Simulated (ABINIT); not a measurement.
**GaP: single-point calculation**

The run: single-point calculation of GaP (P6₃mc, 4 atoms in the cell). Method and program: Kohn-Sham DFT of a periodic cell, LDA, JTH PAW LDA v2.0, no spin polarisation (ABINIT 10.8.3).

The structure derives from a Materials Project entry.

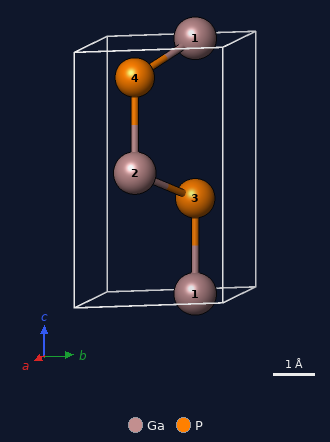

**Figure 1.** The structure as given in the input (ball-and-stick view of the cell of the calculation, seen slightly off an axis; atoms are numbered from 1 in the order of the input). Near neighbours in the crystal (not all of them lie inside the picture): Ga has 4 P at 2.36 to 2.37 Å; P has 4 Ga at 2.36 to 2.37 Å.

**Input file**
```
# Pseudopotentials
pp_dirpath "./"
pseudos "Ga.LDA_PW-JTH.xml, P.LDA_PW-JTH.xml"

# Structure
acell 7.2597965397 7.2597965398 11.9675084254
rprim
     1.0000000000     0.0000000000     0.0000000000
    -0.5000000000     0.8660254038     0.0000000000
     0.0000000000     0.0000000000     1.0000000000
ntypat 2
znucl 31 15
natom 4
typat 1 1 2 2
xred
     0.3333333333     0.6666666667     0.0000544900
     0.6666666667     0.3333333333     0.5000544900
     0.3333333333     0.6666666667     0.3739455100
     0.6666666667     0.3333333333     0.8739455100

# Plane-wave basis
ecut 15.0
pawecutdg 30.0

# k points
kptopt 1
ngkpt 6 6 3
nshiftk 1
shiftk 0.0 0.0 0.0

# Exchange and correlation
ixc 7

# Bands and occupations
nband 22
occopt 3
tsmear 0.05 eV

# SCF cycle
nstep 100
tolvrs 1.0e-9

# Output
iomode 3
prtwf 0
prtden 0
prteig 0
prtebands 0
```

Run as:
```bash
mpirun --bind-to none -np 4 abinit run.abi > log 2>&1
```

**Log**
```
.Version 10.8.3 of ABINIT
 Symmetries : space group P6_3 m c (#186); Bravais hP (primitive hexag.)
================================================================================
 Values of the parameters that define the memory need of the present run
     intxc =       0    ionmov =       0      iscf =      17    lmnmax =      18
     lnmax =       6     mgfft =      45  mpssoang =       3    mqgrid =    3001
     natom =       4  nloc_mem =       2    nspden =       1   nspinor =       1
    nsppol =       1      nsym =      12    n1xccc =       1    ntypat =       2
    occopt =       3   xclevel =       1
       mpw =        1527          nfft =       32805          nkpt =          14
Pmy_natom=         1
 PAW method is used; the additional fine FFT grid is defined by:
   mgfftf=        60    nfftf =     77760
================================================================================
================================================================================

--------------------------------------------------------------------------------
------------- Echo of variables that govern the present computation ------------
--------------------------------------------------------------------------------
 -outvars: echo values of preprocessed input variables --------
            acell      7.2597965397E+00  7.2597965398E+00  1.1967508425E+01 Bohr
              amu      6.97230000E+01  3.09737620E+01
             ecut      1.50000000E+01 Hartree
              ixc           7
         kptrlatt        6    0    0      0    6    0      0    0    3
          kptrlen      3.59025253E+01
            natom           4
            nband          22
            ngfft          27      27      45
          ngfftdg          36      36      60
             nkpt          14
            nstep         100
             nsym          12
           ntypat           2
           occopt           3
        pawecutdg      3.00000000E+01 Hartree
           prtden           0
        prtebands           0
           prteig           0
            prtwf           0
            rprim      1.0000000000E+00  0.0000000000E+00  0.0000000000E+00
                      -5.0000000000E-01  8.6602540380E-01  0.0000000000E+00
                       0.0000000000E+00  0.0000000000E+00  1.0000000000E+00
          spgroup         186
           tolvrs      1.00000000E-09
           tsmear      1.83746611E-03 Hartree
            typat      1  1  2  2
           useylm           1
           xangst     -1.7639312897E-11  2.2180174307E+00  3.4508150422E-04
                       1.9208594410E+00  1.1090087154E+00  3.1668114444E+00
                      -1.7639312897E-11  2.2180174307E+00  2.3681717579E+00
                       1.9208594410E+00  1.1090087154E+00  5.5346381208E+00
            xcart     -3.3333470425E-11  4.1914454866E+00  6.5210953410E-04
                       3.6298982698E+00  2.0957227433E+00  5.9844063222E+00
                      -3.3333470425E-11  4.1914454866E+00  4.4751960416E+00
                       3.6298982698E+00  2.0957227433E+00  1.0458950254E+01
             xred      3.3333333333E-01  6.6666666667E-01  5.4490000000E-05
                       6.6666666667E-01  3.3333333333E-01  5.0005449000E-01
                       3.3333333333E-01  6.6666666667E-01  3.7394551000E-01
                       6.6666666667E-01  3.3333333333E-01  8.7394551000E-01
            znucl       31.00000   15.00000

================================================================================

 chkinp: Checking input parameters for consistency.

================================================================================
== DATASET  1 ==================================================================

--- !DatasetInfo
iteration_state: {dtset: 1, }
dimensions: {natom: 4, nkpt: 14, mband: 22, nsppol: 1, nspinor: 1, nspden: 1, mpw: 1527, }
cutoff_energies: {ecut:  15.0, pawecutdg:  30.0, }
electrons: {nelect:   3.60000000E+01, charge:   0.00000000E+00, occopt:   3.00000000E+00, tsmear:   1.83746611E-03, }
meta: {optdriver: 0, ionmov: 0, optcell: 0, iscf: 17, paral_kgb: 0, }
...

 Exchange-correlation functional for the present dataset will be:
  LDA: Perdew-Wang 92 LSD fit to Ceperley-Alder data - ixc=7
  J.P.Perdew and Y.Wang, PRB 45, 13244 (1992)

 Real(R)+Recip(G) space primitive vectors, cartesian coordinates (Bohr,Bohr^-1):
 R(1)=  7.2597965  0.0000000  0.0000000  G(1)=  0.1377449  0.0795271  0.0000000
 R(2)= -3.6298983  6.2871682  0.0000000  G(2)=  0.0000000  0.1590541  0.0000000
 R(3)=  0.0000000  0.0000000 11.9675084  G(3)=  0.0000000  0.0000000  0.0835596
 Unit cell volume ucvol=  5.4623971E+02 bohr^3
 Angles (23,13,12)=  9.00000000E+01  9.00000000E+01  1.20000000E+02 degrees

 Coarse grid specifications (used for wave-functions):

 getcut: wavevector=  0.0000  0.0000  0.0000  ngfft=  27  27  45
         ecut(hartree)=     15.000   => boxcut(ratio)=   2.05620

 Fine grid specifications (used for densities):

 getcut: wavevector=  0.0000  0.0000  0.0000  ngfft=  36  36  60
         ecut(hartree)=     30.000   => boxcut(ratio)=   2.01119

--- Pseudopotential description ------------------------------------------------
- pspini: atom type   1  psp file is ./Ga.LDA_PW-JTH.xml
 Pseudopotential format is: paw10
 basis_size (lnmax)=  6 (lmn_size= 18), orbitals=   0   0   1   1   2   2
 Spheres core radius: rc_sph= 2.10359248
 Shapefunction is BESSEL type: shapef(r,l)=aa(1,l)*jl(q(1,l)*r)+aa(2,l)*jl(q(2,l)*r)
 Radius for shape functions =  1.80829011
 Compensation charge density is not taken into account in XC energy/potential

- pspini: atom type   2  psp file is ./P.LDA_PW-JTH.xml
 Pseudopotential format is: paw10
 basis_size (lnmax)=  4 (lmn_size=  8), orbitals=   0   0   1   1
 Spheres core radius: rc_sph= 1.60765221
 Shapefunction is SIN type: shapef(r)=[sin(pi*r/rshp)/(pi*r/rshp)]**2
 Radius for shape functions =  1.60765221
 Compensation charge density is not taken into account in XC energy/potential

   1.59361008E+03                                ecore*ucvol(ha*bohr**3)
--------------------------------------------------------------------------------

================================================================================

--- !BeginCycle
iteration_state: {dtset: 1, }
solver: {iscf: 17, nstep: 100, nline: 4, wfoptalg: 10, }
tolerances: {tolvrs: 1.00E-09, }
...

     iter   Etot(hartree)      deltaE(h)  residm     nres2
 ETOT  1  -172.02521015780    -1.720E+02 6.676E-02 3.256E+00
 ETOT  2  -172.07740546913    -5.220E-02 9.609E-03 3.869E-01
 ETOT  3  -172.07577068948     1.635E-03 4.267E-04 3.675E-02
 ETOT  4  -172.07562093215     1.498E-04 2.502E-04 4.215E-03
 ETOT  5  -172.07561432864     6.604E-06 5.381E-04 8.190E-04
 ETOT  6  -172.07562379401    -9.465E-06 1.147E-03 2.957E-05
 ETOT  7  -172.07562380254    -8.521E-09 1.291E-04 2.915E-06
 ETOT  8  -172.07562383826    -3.572E-08 1.801E-04 7.550E-08
 ETOT  9  -172.07562383879    -5.317E-10 2.863E-05 1.204E-08
 ETOT 10  -172.07562383885    -5.855E-11 5.072E-05 8.121E-10

 At SCF step   10       nres2   =  8.12E-10 < tolvrs=  1.00E-09 =>converged.

 Cartesian components of stress tensor (hartree/bohr^3)
  sigma(1 1)=  9.75638084E-05  sigma(3 2)=  0.00000000E+00
  sigma(2 2)=  9.75638080E-05  sigma(3 1)=  0.00000000E+00
  sigma(3 3)=  9.90975503E-05  sigma(2 1)=  4.32504490E-14

--- !ResultsGS
iteration_state: {dtset: 1, }
comment   : Summary of ground state results
lattice_vectors:
- [  7.2597965,   0.0000000,   0.0000000, ]
- [ -3.6298983,   6.2871682,   0.0000000, ]
- [  0.0000000,   0.0000000,  11.9675084, ]
lattice_lengths: [   7.25980,    7.25980,   11.96751, ]
lattice_angles: [ 90.000,  90.000, 120.000, ] # degrees, (23, 13, 12)
lattice_volume:   5.4623971E+02
convergence: {deltae: -5.855E-11, res2:  8.121E-10, residm:  5.072E-05, diffor: null, }
etotal    :  -1.72075624E+02
entropy   :   0.00000000E+00
fermie    :   2.13043655E-01
cartesian_stress_tensor: # hartree/bohr^3
- [  9.75638084E-05,   4.32504490E-14,   0.00000000E+00, ]
- [  4.32504490E-14,   9.75638080E-05,   0.00000000E+00, ]
- [  0.00000000E+00,   0.00000000E+00,   9.90975503E-05, ]
pressure_GPa:  -2.8855E+00
xred      :
- [  3.3333E-01,   6.6667E-01,   5.4490E-05, Ga]
- [  6.6667E-01,   3.3333E-01,   5.0005E-01, Ga]
- [  3.3333E-01,   6.6667E-01,   3.7395E-01,  P]
- [  6.6667E-01,   3.3333E-01,   8.7395E-01,  P]
cartesian_forces: # hartree/bohr
- [  1.48359266E-28,   4.28276312E-28,  -1.17360322E-04, ]
- [  1.48359266E-28,   4.28276312E-28,  -1.17360322E-04, ]
- [ -1.48359266E-28,  -4.28276312E-28,   1.17360322E-04, ]
- [ -1.48359266E-28,  -4.28276312E-28,   1.17360322E-04, ]
force_length_stats: {min:   1.17360322E-04, max:   1.17360322E-04, mean:   1.17360322E-04, }
...

 Integrated electronic density in atomic spheres:
 ------------------------------------------------
 Atom  Sphere_radius  Integrated_density
    1        2.10359         11.10190515
    2        2.10359         11.10190515
    3        1.60765          1.61556543
    4        1.60765          1.61556543

================================================================================

 ----iterations are completed or convergence reached----

 Mean square residual over all n,k,spin=   25.395E-08; max=  50.722E-06
 reduced coordinates (array xred) for    4 atoms
       0.333333333333      0.666666666667      0.000054490000
       0.666666666667      0.333333333333      0.500054490000
       0.333333333333      0.666666666667      0.373945510000
       0.666666666667      0.333333333333      0.873945510000
 rms dE/dt=  8.1756E-04; max dE/dt=  1.2241E-03; dE/dt below (all hartree)
    1       0.000000000000     -0.000000000000      0.001224073586
    2       0.000000000000     -0.000000000000      0.001224073586
    3       0.000000000000      0.000000000000     -0.001584947703
    4       0.000000000000      0.000000000000     -0.001584947703

 cartesian coordinates (angstrom) at end:
    1     -0.00000000001764     2.21801743074134     0.00034508150422
    2      1.92085944098890     1.10900871537067     3.16681144436172
    3     -0.00000000001764     2.21801743074134     2.36817175791318
    4      1.92085944098890     1.10900871537067     5.53463812077068

 cartesian forces (hartree/bohr) at end:
    1      0.00000000000000     0.00000000000000    -0.00011736032220
    2      0.00000000000000     0.00000000000000    -0.00011736032220
    3     -0.00000000000000    -0.00000000000000     0.00011736032220
    4     -0.00000000000000    -0.00000000000000     0.00011736032220
 frms,max,avg= 6.7758014E-05 1.1736032E-04   0.000E+00  0.000E+00  1.508E-05 h/b

 cartesian forces (eV/Angstrom) at end:
    1      0.00000000000000     0.00000000000000    -0.00603491041107
    2      0.00000000000000     0.00000000000000    -0.00603491041107
    3     -0.00000000000000    -0.00000000000000     0.00603491041107
    4     -0.00000000000000    -0.00000000000000     0.00603491041107
 frms,max,avg= 3.4842572E-03 6.0349104E-03   0.000E+00  0.000E+00  7.753E-04 e/A
 length scales=  7.259796539700  7.259796539800 11.967508425400 bohr
              =  3.841718881995  3.841718882048  6.332932725715 angstroms
 Fermi (or HOMO) energy (hartree) =   0.21304   Average Vxc (hartree)=  -0.35176
 Eigenvalues (hartree) for nkpt=  14  k points:
 kpt#   1, nband= 22, wtk=  0.00926, kpt=  0.0000  0.0000  0.0000 (reduced coord)
  -0.35542   -0.35258   -0.35238   -0.35238   -0.35186   -0.35186   -0.34934   -0.34934
  -0.34859   -0.34859   -0.27375   -0.19759   -0.06062    0.14454    0.14454    0.18385
   0.19074    0.19074    0.23462    0.25006    0.32127    0.32129
      occupation numbers for kpt#   1
   2.00000    2.00000    2.00000    2.00000    2.00000    2.00000    2.00000    2.00000
   2.00000    2.00000    2.00000    2.00000    2.00000    2.00000    2.00000    2.00000
   1.99999    1.99999    0.00002    0.00000    0.00000    0.00000
 prteigrs : prtvol=0 or 1, do not print more k-points.

--- !EnergyTerms
iteration_state     : {dtset: 1, }
comment             : Components of total free energy in Hartree
kinetic             :  1.50199727819999E+01
hartree             :  5.55335455572791E+01
xc                  : -7.78801455760199E+00
Ewald energy        : -9.63911332698563E+01
psp_core            :  2.91741892218961E+00
local_psp           : -1.45485424781314E+02
PAW spherical_terms :  4.11800974747561E+00
internal            : -1.72075625599828E+02
'-kT*entropy'       : -9.96569679176979E-09
total_energy        : -1.72075625609794E+02
total_energy_eV     : -4.68241631198693E+03
...

--- !EnergyTermsDC
iteration_state     : {dtset: 1, }
comment             : '"Double-counting" decomposition of free energy'
band_energy         : -7.05591867736258E+00
Ewald energy        : -9.63911332698563E+01
psp_core            :  2.91741892218961E+00
xc_dc               : -5.43477963516762E+01
PAW spherical_terms : -1.71981944521764E+01
internal            : -1.72075623828882E+02
'-kT*entropy'       : -9.96569679176979E-09
total_energy_dc     : -1.72075623838848E+02
total_energy_dc_eV  : -4.68241626379702E+03
...

--- !EnergyTermsWithPAWCore
iteration_state     : {dtset: 1, }
comment             : 'Components of total free energy, including PAW core contributions'
Total energy        : -4.56458200111853E+03
Total energy DC     : -4.56458199934759E+03
Total energy (eV)   : -1.24208603883889E+05
Total energy DC (eV): -1.24208603835699E+05
...

 Cartesian components of stress tensor (hartree/bohr^3)
  sigma(1 1)=  9.75638084E-05  sigma(3 2)=  0.00000000E+00
  sigma(2 2)=  9.75638080E-05  sigma(3 1)=  0.00000000E+00
  sigma(3 3)=  9.90975503E-05  sigma(2 1)=  4.32504490E-14

-Cartesian components of stress tensor (GPa)         [Pressure= -2.8855E+00 GPa]
- sigma(1 1)=  2.87042634E+00  sigma(3 2)=  0.00000000E+00
- sigma(2 2)=  2.87042633E+00  sigma(3 1)=  0.00000000E+00
- sigma(3 3)=  2.91555059E+00  sigma(2 1)=  1.27247214E-09

== END DATASET(S) ==============================================================
================================================================================

 -outvars: echo values of variables after computation  --------
            acell      7.2597965397E+00  7.2597965398E+00  1.1967508425E+01 Bohr
           etotal     -1.7207562384E+02
            fcart      1.4835926646E-28  4.2827631212E-28 -1.1736032220E-04
                       1.4835926646E-28  4.2827631212E-28 -1.1736032220E-04
                      -1.4835926646E-28 -4.2827631212E-28  1.1736032220E-04
                      -1.4835926646E-28 -4.2827631212E-28  1.1736032220E-04
            rprim      1.0000000000E+00  0.0000000000E+00  0.0000000000E+00
                      -5.0000000000E-01  8.6602540380E-01  0.0000000000E+00
                       0.0000000000E+00  0.0000000000E+00  1.0000000000E+00
           strten      9.7563808367E-05  9.7563808022E-05  9.9097550331E-05
                       0.0000000000E+00  0.0000000000E+00  4.3250449005E-14
           xangst     -1.7639312897E-11  2.2180174307E+00  3.4508150422E-04
                       1.9208594410E+00  1.1090087154E+00  3.1668114444E+00
                      -1.7639312897E-11  2.2180174307E+00  2.3681717579E+00
                       1.9208594410E+00  1.1090087154E+00  5.5346381208E+00
             xred      3.3333333333E-01  6.6666666667E-01  5.4490000000E-05
                       6.6666666667E-01  3.3333333333E-01  5.0005449000E-01
                       3.3333333333E-01  6.6666666667E-01  3.7394551000E-01
                       6.6666666667E-01  3.3333333333E-01  8.7394551000E-01
 Calculation completed.
```

**Summary**

```json
{"quantity": "outcome", "value": "converged"}
{"quantity": "space group (tolerance 0.01 Å)", "value": "P6₃mc (186)"}
{"quantity": "electrons treated", "value": "36"}
{"quantity": "free energy", "value": "−4682.4163 eV"}
{"quantity": "Fermi energy", "value": "5.797 eV"}
{"quantity": "gap on the k-point mesh", "value": "1.19 eV"}
{"quantity": "pressure", "value": "−2.89 GPa"}
{"quantity": "largest force (length of the vector)", "value": "0.006 eV/Å"}
{"quantity": "hardware", "value": "4 threads of Arm Neoverse V1, 24 GiB of memory available, shared host"}
{"quantity": "wall time", "value": "5.9 s (CPU time 23 s)"}
{"quantity": "peak memory", "value": "0.28 GiB"}
```

**Remarks**

Points of doubt noted for this run: cutoff too low for stress.
